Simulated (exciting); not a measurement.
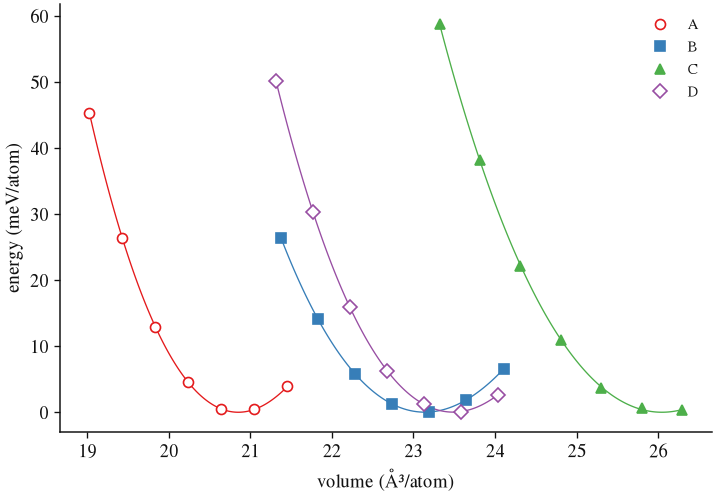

The figure shows the energy against volume, with one curve for each compound, for AlAs, CdS, GaP and MgS (all in space group F-43m (No. 216)). The labels are replaced by letters.

Computed with exciting sodium: all-electron LAPW DFT, no spin polarisation; energies at scaled volumes of the given cell, shape and fractions fixed, counted from the fit's minimum, third-order Birch-Murnaghan fit. Level: PBE.

| setting | value |
| --- | --- |
| k mesh | 8×8×8 |
| occupations | Fermi–Dirac |
| smearing width | 0.05 eV |
| potentials | all electron LAPW+lo, shipped species files |

Which letter stands for which compound?

A: GaP; B: MgS; C: CdS; D: AlAs.

Timing: 28 of the runs behind this (PBE equation of state) took 64 s to 2.9 min of wall time each (median 2.1 min), on one thread of Arm Neoverse V1 or Intel Xeon Platinum 8488C (Sapphire Rapids). Shared hosts.
